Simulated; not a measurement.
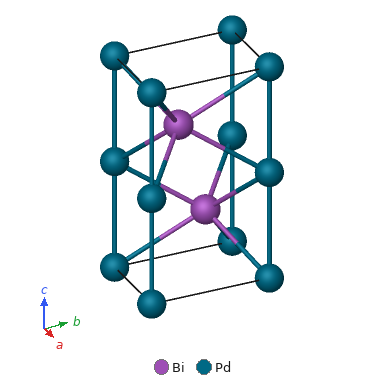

System: BiPd, space group P6_3/mmc (No. 194). The picture shows the conventional cell.

Starting cell:
```cif
data_structure
_symmetry_space_group_name_H-M 'P 1'
_symmetry_Int_Tables_number 1
_cell_length_a 4.2300
_cell_length_b 4.2300
_cell_length_c 5.6900
_cell_angle_alpha 90.000
_cell_angle_beta 90.000
_cell_angle_gamma 120.000
_cell_volume 88.17
loop_
_atom_site_label
_atom_site_type_symbol
_atom_site_fract_x
_atom_site_fract_y
_atom_site_fract_z
_atom_site_occupancy
Bi1 Bi 0.66667 0.33333 0.75000 1
Bi2 Bi 0.33333 0.66667 0.25000 1
Pd1 Pd 0.00000 0.00000 0.50000 1
Pd2 Pd 0.00000 0.00000 0.00000 1
```

How it was computed, with an electronic-structure code: plane-wave DFT, no spin polarisation; energies at scaled volumes of the given cell, shape and fractions fixed, counted from the fit's minimum, third-order Birch-Murnaghan fit. Level: PBEsol.

k mesh 7×7×5; occupations Fermi–Dirac; smearing width 0.05 eV; potentials built-in PAW; wave cutoff 420 eV; density cutoff 1680 eV.

Predict the energy and pressure against volume. The volume takes the values 20.72, 21.16, 21.60, 22.04, 22.48, 22.92, 23.37 Å³/atom.

A third-order Birch–Murnaghan fit gives V0 = 22.13 Å³/atom, B0 = 106 GPa and B′ = 5.0. The energy is 33.91 meV/atom at volume 20.72 Å³/atom and 20.43 meV/atom at 23.37 Å³/atom; the lowest computed point is at volume 22.04 Å³/atom (0.11 meV/atom), and no other minimum shows. The pressure falls from 8.23 GPa at volume 20.72 Å³/atom to −5.02 GPa at 23.37 Å³/atom, and changes sign near 22.13 Å³/atom.

```tsv
volume (Å³/atom)	energy (meV/atom)	pressure (GPa)
20.72	33.91	8.23
21.16	15.36	5.31
21.60	4.38	2.72
22.04	0.11	0.42
22.48	1.81	-1.61
22.92	8.78	-3.42
23.37	20.43	-5.02
```

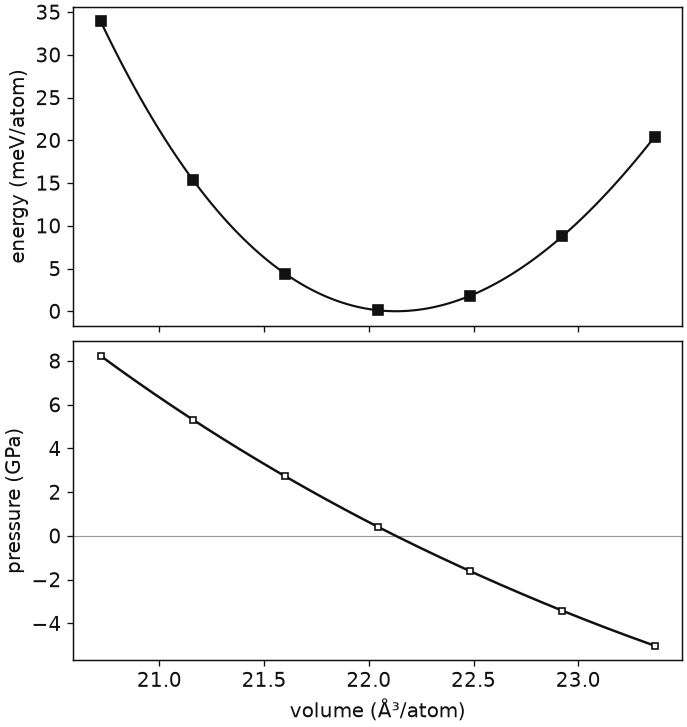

Note: spin-orbit coupling left out, heavy elements; the atomic fractions, and in a volume scan the shape, are frozen while scaling, which makes layered, chain and framework solids too stiff.

The PBEsol equation of state behind this (4 atoms in its input) took 21 s (wall time) on 2 threads of Arm Neoverse V1. The host was shared with other jobs. The program was a development build.
